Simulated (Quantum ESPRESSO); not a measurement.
Geometry relaxation of WSi₂ (part 1 of 3)

System: WSi₂ (I4/mmm, 3 atoms in the cell).
Method: Kohn-Sham DFT of a periodic cell, PBEsol, GBRV 1.5 PBEsol, no spin polarisation (Quantum ESPRESSO 7.5).

The structure derives from an entry of the Crystallography Open Database.

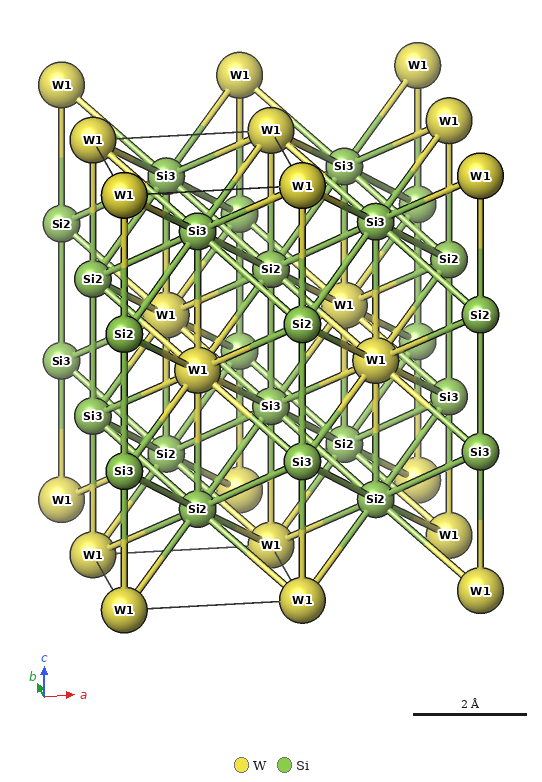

**Figure 1.** The structure as given in the input (ball-and-stick view of the cell 2 times as large as that of the calculation, set on its symmetry axes, repeated 2 × 2 × 1, seen at an oblique angle; atoms are numbered from 1 in the order of the input). An atom can appear more than once, as a periodic image. Near neighbours in the periodic cell (some may lie outside the picture): W has 10 Si at 2.59 to 2.61 Å; Si has 5 Si at 2.56 to 2.62 Å and 5 W at 2.59 to 2.61 Å.

### Results in brief

| quantity | value |
| --- | --- |
| outcome | converged |
| space group (tolerance 0.01 Å) | I4/mmm (139) |
| electrons treated | 22 |
| free energy | −2425.4144 eV |
| Fermi energy | 16.743 eV |
| gap on the k-point mesh | none (metallic) |
| pressure | 0.62 GPa |
| final volume | 40.03 Å³ |
| largest force (length of the vector) at the end | 0.001 eV/Å |
| final cell | a = 4.493 Å, b = 4.493 Å, c = 4.493 Å, α = 138.09°, β = 138.09°, γ = 60.77° |
| hardware | 2 threads of Intel Xeon @ 2.70GHz, 189 GiB of memory available, shared host |
| wall time | 58 s (CPU time 1.9 min) |
| peak memory | 0.46 GiB |

### Remarks

Notes on the run: negative rho. Points of doubt noted for this run: coarse mesh. Spin–orbit coupling is left out, which matters for W.

### The input
```
&CONTROL
  calculation = 'relax'
  prefix = 'pwscf'
  outdir = './tmp'
  pseudo_dir = './pseudo'
  tprnfor = .true.
  tstress = .true.
  disk_io = 'low'
  nstep = 40
  forc_conv_thr = 0.0004
  etot_conv_thr = 1d-05
/
&SYSTEM
  ibrav = 0
  nat = 3
  ntyp = 2
  ecutwfc = 56
  ecutrho = 448
  nbnd = 18
  occupations = 'smearing'
  smearing = 'fd'
  degauss = 0.00367493
/
&ELECTRONS
  conv_thr = 6d-10
  electron_maxstep = 120
  mixing_beta = 0.5
/
&IONS
  ion_dynamics = 'bfgs'
/
ATOMIC_SPECIES
W    183.8400 w_pbesol_v1.2.uspp.F.UPF
Si    28.0850 si_pbesol_v1.uspp.F.UPF
CELL_PARAMETERS bohr
  -3.0366009097    3.0366009097    7.3242014587
   3.0366009097   -3.0366009097    7.3242014587
   3.0366009097    3.0366009097   -7.3242014587
ATOMIC_POSITIONS bohr
W      0.0000000000    0.0000000000    0.0000000000
Si     0.0000000000    0.0000000000    9.7455824609
Si     0.0000000000    0.0000000000    4.9028204564
K_POINTS automatic
7 7 7 0 0 0
```

Launched with:
```bash
OMP_NUM_THREADS=1 mpirun -n 2 pw.x -nk 2 -in pw.in > pw.out
```

### Log
```
This program is part of the open-source Quantum ESPRESSO suite
     for quantum simulation of materials; please cite
         "P. Giannozzi et al., J. Phys.:Condens. Matter 21 395502 (2009);
         "P. Giannozzi et al., J. Phys.:Condens. Matter 29 465901 (2017);
         "P. Giannozzi et al., J. Chem. Phys. 152 154105 (2020);
          URL
     in publications or presentations arising from this work. More details at

     Message from routine setup:
     using ibrav=0 with symmetry is DISCOURAGED, use correct ibrav instead

     K-points division:     npool     =       2
     Subspace diagonalization in iterative solution of the eigenvalue problem:
     a serial algorithm will be used

     G-vector sticks info
     --------------------
     sticks:   dense  smooth     PW     G-vecs:    dense   smooth      PW
     Sum        2241    1123    357                43329    15303    2719

     Using Slab Decomposition

     bravais-lattice index     =            0
     lattice parameter (alat)  =       8.4903  a.u.
     unit-cell volume          =     270.1442 (a.u.)^3
     number of atoms/cell      =            3
     number of atomic types    =            2
     number of electrons       =        22.00
     number of Kohn-Sham states=           18
     kinetic-energy cutoff     =      56.0000  Ry
     charge density cutoff     =     448.0000  Ry
     scf convergence threshold =      6.0E-10
     mixing beta               =       0.5000
     number of iterations used =            8  plain     mixing
     energy convergence thresh.=      1.0E-05
     force convergence thresh. =      4.0E-04
     Exchange-correlation= SLA  PW   PSX  PSC
                           (   1   4  10   8   0   0   0)
     nstep                     =           40

     celldm(1)=   8.490337  celldm(2)=   0.000000  celldm(3)=   0.000000
     celldm(4)=   0.000000  celldm(5)=   0.000000  celldm(6)=   0.000000

     crystal axes: (cart. coord. in units of alat)
               a(1) = (  -0.357654   0.357654   0.862651 )
               a(2) = (   0.357654  -0.357654   0.862651 )
               a(3) = (   0.357654   0.357654  -0.862651 )

     reciprocal axes: (cart. coord. in units 2 pi/alat)
               b(1) = (  0.000000  1.398000  0.579608 )
               b(2) = (  1.398000  0.000000  0.579608 )
               b(3) = (  1.398000  1.398000  0.000000 )

     PseudoPot. # 1 for W  read from file:
     w_pbesol_v1.2.uspp.F.UPF
     Pseudo is Ultrasoft + core correction, Zval = 14.0
     Generated by new atomic code, or converted to UPF format
     Using radial grid of  923 points,  8 beta functions with:
                l(1) =   0
                l(2) =   0
                l(3) =   0
                l(4) =   1
                l(5) =   1
                l(6) =   2
                l(7) =   2
                l(8) =   3
     Q(r) pseudized with  6 coefficients,  rinner =    1.350   1.350   1.350
                                                       1.350   1.350   1.350
                                                       1.350

     PseudoPot. # 2 for Si read from file:
     si_pbesol_v1.uspp.F.UPF
     Pseudo is Ultrasoft + core correction, Zval =  4.0
     Generated by new atomic code, or converted to UPF format
     Using radial grid of  899 points,  6 beta functions with:
                l(1) =   0
                l(2) =   0
                l(3) =   1
                l(4) =   1
                l(5) =   2
                l(6) =   2
     Q(r) pseudized with  8 coefficients,  rinner =    0.900   0.900   0.900
                                                       0.900   0.900

     atomic species   valence    mass     pseudopotential
     W                14.00   183.84000     W ( 1.00)
     Si                4.00    28.08500     Si( 1.00)

     16 Sym. Ops., with inversion, found

   Cartesian axes

     site n.     atom                  positions (alat units)
         1        W      tau(   1) = (   0.0000000   0.0000000   0.0000000  )
         2        Si     tau(   2) = (   0.0000000   0.0000000   1.1478441  )
         3        Si     tau(   3) = (   0.0000000   0.0000000   0.5774589  )

     number of k points=    40  Fermi-Dirac smearing, width (Ry)=  0.0037
                       cart. coord. in units 2pi/alat
        k(    1) = (   0.0000000   0.0000000   0.0000000), wk =   0.0058309
        k(    2) = (   0.1997143   0.1997143   0.0000000), wk =   0.0233236
        k(    3) = (   0.3994286   0.3994286   0.0000000), wk =   0.0233236
        k(    4) = (   0.5991429   0.5991429   0.0000000), wk =   0.0233236
        k(    5) = (   0.1997143   0.0000000   0.0828012), wk =   0.0466472
        k(    6) = (   0.3994286   0.1997143   0.0828012), wk =   0.0932945
        k(    7) = (   0.5991429   0.3994286   0.0828012), wk =   0.0932945
        k(    8) = (   0.7988572   0.5991429   0.0828012), wk =   0.0466472
        k(    9) = (   0.3994286   0.0000000   0.1656024), wk =   0.0466472
        k(   10) = (   0.5991429   0.1997143   0.1656024), wk =   0.0932945
        k(   11) = (   0.7988572   0.3994286   0.1656024), wk =   0.0932945
        k(   12) = (   0.1997143  -0.1997143   0.1656024), wk =   0.0466472
        k(   13) = (   0.5991429   0.0000000   0.2484036), wk =   0.0466472
        k(   14) = (   0.7988572   0.1997143   0.2484036), wk =   0.0932945
        k(   15) = (   0.9985715   0.3994286   0.2484036), wk =   0.0466472
        k(   16) = (   0.1997143  -0.3994286   0.2484036), wk =   0.0932945
        k(   17) = (   0.3994286   0.3994286   0.1656024), wk =   0.0466472
        k(   18) = (   0.5991429   0.5991429   0.1656024), wk =   0.0466472
        k(   19) = (  -0.0000000  -0.0000000   0.1656024), wk =   0.0116618
        k(   20) = (   0.5991429   0.3994286   0.2484036), wk =   0.0932945
        k(   21) = (   0.7988572   0.5991429   0.2484036), wk =   0.0466472
        k(   22) = (   0.0000000  -0.1997143   0.2484036), wk =   0.0466472
        k(   23) = (  -0.0000000  -0.3994286   0.3312048), wk =   0.0466472
        k(   24) = (   0.1997143  -0.1997143   0.3312048), wk =   0.0466472
        k(   25) = (  -0.0000000   0.7988572  -0.1656024), wk =   0.0466472
        k(   26) = (  -1.1982858  -0.3994286  -0.1656024), wk =   0.0932945
        k(   27) = (   0.0000000   0.5991429  -0.0828012), wk =   0.0466472
        k(   28) = (   0.1997143   0.7988572  -0.0828012), wk =   0.0932945
        k(   29) = (  -0.9985715  -0.3994286  -0.0828012), wk =   0.0466472
        k(   30) = (  -0.0000000   0.3994286  -0.0000000), wk =   0.0233236
        k(   31) = (   0.1997143   0.5991429  -0.0000000), wk =   0.0466472
        k(   32) = (   0.3994286   0.7988572  -0.0000000), wk =   0.0466472
        k(   33) = (   0.0000000   0.0000000   0.3312048), wk =   0.0116618
        k(   34) = (  -0.0000000  -0.1997143   0.4140060), wk =   0.0466472
        k(   35) = (  -0.0000000   0.9985715  -0.0828012), wk =   0.0466472
        k(   36) = (  -1.1982858  -0.1997143  -0.0828012), wk =   0.0466472
        k(   37) = (   0.0000000   0.7988572  -0.0000000), wk =   0.0233236
        k(   38) = (   0.1997143   0.9985715  -0.0000000), wk =   0.0466472
        k(   39) = (  -0.0000000  -0.0000000   0.4968072), wk =   0.0116618
        k(   40) = (  -0.0000000   1.1982858  -0.0000000), wk =   0.0233236

     Dense  grid:    43329 G-vectors     FFT dimensions: (  60,  60,  60)

     Smooth grid:    15303 G-vectors     FFT dimensions: (  45,  45,  45)

     Initial potential from superposition of free atoms

     starting charge      21.8984, renormalised to      22.0000

     negative rho (up, down):  6.136E-02 0.000E+00
     Starting wfcs are   21 randomized atomic wfcs

     Self-consistent Calculation

     iteration #  1     ecut=    56.00 Ry     beta= 0.50
     Davidson diagonalization with overlap
     ethr =  1.00E-02,  avg # of iterations =  4.5

     Threshold (ethr) on eigenvalues was too large:
     Diagonalizing with lowered threshold

     Davidson diagonalization with overlap
     ethr =  2.03E-04,  avg # of iterations =  2.5

     negative rho (up, down):  6.395E-02 0.000E+00

     total energy              =    -178.26162025 Ry
     estimated scf accuracy    <       0.04636176 Ry

     iteration #  2     ecut=    56.00 Ry     beta= 0.50
     Davidson diagonalization with overlap
     ethr =  2.11E-04,  avg # of iterations =  1.8

     negative rho (up, down):  6.583E-02 0.000E+00

     total energy              =    -178.26285009 Ry
     estimated scf accuracy    <       0.01006610 Ry

     iteration #  3     ecut=    56.00 Ry     beta= 0.50
     Davidson diagonalization with overlap
     ethr =  4.58E-05,  avg # of iterations =  2.0

     negative rho (up, down):  6.679E-02 0.000E+00

     total energy              =    -178.26402107 Ry
     estimated scf accuracy    <       0.00402601 Ry

     iteration #  4     ecut=    56.00 Ry     beta= 0.50
     Davidson diagonalization with overlap
     ethr =  1.83E-05,  avg # of iterations =  2.0

     negative rho (up, down):  6.709E-02 0.000E+00

     total energy              =    -178.26464196 Ry
     estimated scf accuracy    <       0.00007108 Ry

     iteration #  5     ecut=    56.00 Ry     beta= 0.50
     Davidson diagonalization with overlap
     ethr =  3.23E-07,  avg # of iterations =  4.2

     negative rho (up, down):  6.695E-02 0.000E+00

     total energy              =    -178.26467026 Ry
     estimated scf accuracy    <       0.00000596 Ry

     iteration #  6     ecut=    56.00 Ry     beta= 0.50
     Davidson diagonalization with overlap
     ethr =  2.71E-08,  avg # of iterations =  2.2

     negative rho (up, down):  6.692E-02 0.000E+00

     total energy              =    -178.26467092 Ry
     estimated scf accuracy    <       0.00000012 Ry

     iteration #  7     ecut=    56.00 Ry     beta= 0.50
     Davidson diagonalization with overlap
     ethr =  5.64E-10,  avg # of iterations =  4.0

     negative rho (up, down):  6.690E-02 0.000E+00

     total energy              =    -178.26467096 Ry
     estimated scf accuracy    <          6.6E-09 Ry

     iteration #  8     ecut=    56.00 Ry     beta= 0.50
     Davidson diagonalization with overlap
     ethr =  2.99E-11,  avg # of iterations =  2.2

     negative rho (up, down):  6.690E-02 0.000E+00

     End of self-consistent calculation

          k = 0.0000 0.0000 0.0000 (  1905 PWs)   bands (ev):

   -56.9892 -21.2537 -21.2321 -21.2321   2.6666   9.9216  13.2449  13.4374
    13.9026  13.9026  17.3825  19.5843  19.6989  19.8600  19.8600  21.5361
    22.6416  22.6416

          k = 0.1997 0.1997 0.0000 (  1910 PWs)   bands (ev):

   -56.9864 -21.2721 -21.2677 -21.2460   3.3188  10.4718  11.9769  12.5952
    13.5975  15.0541  15.1126  19.2440  20.2914  20.3164  20.9820  21.2874
    23.5732  23.9095

          k = 0.3994 0.3994 0.0000 (  1904 PWs)   bands (ev):

   -56.9800 -21.3546 -21.3469 -21.2294   5.0638  10.7122  10.8472  11.2674
    13.5428  14.1537  14.6980  19.2407  20.2851  20.5742  21.1613  21.1717
    22.1893  24.3297

          k = 0.5991 0.5991 0.0000 (  1916 PWs)   bands (ev):

   -56.9748 -21.4138 -21.4099 -21.2167   6.9065   9.8754  10.2470  11.2982
    12.6690  13.7620  14.8980  19.1151  19.9304  19.9376  20.9219  21.1602
    22.1519  25.2106

          k = 0.1997 0.0000 0.0828 (  1912 PWs)   bands (ev):

   -56.9878 -21.2742 -21.2507 -21.2283   3.0562   9.9345  12.1690  13.3992
    14.1580  14.3510  16.2618  18.5820  19.1429  20.7252  21.0941  21.8731
    22.7683  23.7604

          k = 0.3994 0.1997 0.0828 (  1904 PWs)   bands (ev):

   -56.9831 -21.3624 -21.2603 -21.2384   4.2970  10.0245  11.2026  12.8029
    13.2773  14.3705  14.9497  19.1721  19.5585  20.8029  21.2364  22.5868
    22.9335  24.3135

          k = 0.5991 0.3994 0.0828 (  1909 PWs)   bands (ev):

   -56.9774 -21.4224 -21.3415 -21.2238   6.3048   9.0818  10.3236  12.4310
    13.5795  13.9000  14.4310  18.7048  19.4018  19.8419  21.3839  21.9376
    23.0896  24.8556

          k = 0.7989 0.5991 0.0828 (  1922 PWs)   bands (ev):

   -56.9748 -21.4126 -21.4112 -21.2176   7.3004   8.8612  10.7681  11.5263
    12.7441  13.7724  14.5491  18.5293  19.1356  20.3664  21.4095  21.9142
    23.3316  24.0053

          k = 0.3994 0.0000 0.1656 (  1906 PWs)   bands (ev):

   -56.9845 -21.3676 -21.2440 -21.2197   4.1684   9.3943  11.2591  12.7225
    14.4104  14.5241  15.3536  18.1329  19.1518  21.0300  21.5874  22.4791
    24.1057  25.6222

          k = 0.5991 0.1997 0.1656 (  1912 PWs)   bands (ev):

   -56.9805 -21.4354 -21.2528 -21.2335   5.8524   8.1984  11.1295  12.0347
    13.9651  14.4001  14.9457  18.9114  19.4150  20.5107  21.4808  21.7565
    24.1814  25.6837

          k = 0.7989 0.3994 0.1656 (  1910 PWs)   bands (ev):

   -56.9774 -21.4225 -21.3417 -21.2258   7.1519   7.9122  10.4535  12.5323
    13.2831  14.3385  14.6364  17.4545  18.8114  20.3736  21.6100  22.8610
    24.3932  25.5039

          k = 0.1997-0.1997 0.1656 (  1902 PWs)   bands (ev):

   -56.9863 -21.2723 -21.2680 -21.2488   3.5456   9.5149  12.5315  12.9444
    13.8183  14.3218  15.4702  18.9703  19.5032  20.2796  21.4304  22.3614
    23.4110  24.0590

          k = 0.5991 0.0000 0.2484 (  1913 PWs)   bands (ev):

   -56.9819 -21.4413 -21.2385 -21.2129   5.8359   7.7706  11.1066  12.0107
    14.0252  14.1052  16.1295  19.1694  19.8526  20.3832  21.5354  22.0664
    23.7210  23.9379

          k = 0.7989 0.1997 0.2484 (  1908 PWs)   bands (ev):

   -56.9805 -21.4356 -21.2529 -21.2351   6.3485   7.6920  10.6753  12.2739
    13.9290  14.3098  15.6197  18.1705  19.3248  20.4154  21.6856  22.4016
    24.1688  25.4399

          k = 0.9986 0.3994 0.2484 (  1926 PWs)   bands (ev):

   -56.9799 -21.3538 -21.3484 -21.2339   5.8062   8.6612  11.1743  12.0921
    13.7736  14.2830  14.6000  18.1583  18.4191  20.8408  22.2568  22.9642
    23.5087  25.2876

          k = 0.1997-0.3994 0.2484 (  1910 PWs)   bands (ev):

   -56.9831 -21.3627 -21.2606 -21.2419   4.7072   9.0350  11.2149  12.9444
    13.8526  14.2980  14.8636  18.8119  19.3496  20.6394  21.5391  22.5343
    23.7699  25.1427

          k = 0.3994 0.3994 0.1656 (  1901 PWs)   bands (ev):

   -56.9799 -21.3544 -21.3474 -21.2308   5.2584   9.6738  10.9439  12.5121
    13.3941  14.0953  14.1836  19.3300  19.6012  20.4518  21.2326  22.0028
    22.4030  25.3344

          k = 0.5991 0.5991 0.1656 (  1917 PWs)   bands (ev):

   -56.9748 -21.4133 -21.4104 -21.2169   7.0292   9.5512  10.0168  11.5565
    13.1010  14.0148  14.7178  18.1071  19.4563  19.6812  21.1839  21.6946
    23.2802  25.1688

          k =-0.0000-0.0000 0.1656 (  1889 PWs)   bands (ev):

   -56.9892 -21.2573 -21.2324 -21.2324   2.9046   9.1150  13.3187  13.9361
    14.0939  14.0939  17.4172  18.6213  19.2724  19.2724  20.1406  22.6370
    23.0580  23.0580

          k = 0.5991 0.3994 0.2484 (  1909 PWs)   bands (ev):

   -56.9774 -21.4224 -21.3416 -21.2247   6.6327   8.4084  10.6519  12.7260
    13.0349  14.2813  14.5353  17.5599  19.4529  20.2698  20.7901  23.1470
    23.9617  24.9723

          k = 0.7989 0.5991 0.2484 (  1906 PWs)   bands (ev):

   -56.9748 -21.4121 -21.4116 -21.2173   7.2531   8.9365  10.3862  11.3802
    13.8606  14.1142  14.2473  17.2563  19.3295  20.1864  21.3273  21.6092
    23.7125  26.1139

          k = 0.0000-0.1997 0.2484 (  1913 PWs)   bands (ev):

   -56.9877 -21.2748 -21.2564 -21.2288   3.5146   8.6229  12.5509  13.7466
    14.3928  14.4646  16.3618  18.0629  19.0283  19.7795  21.0882  23.4074
    23.6335  23.7289
```
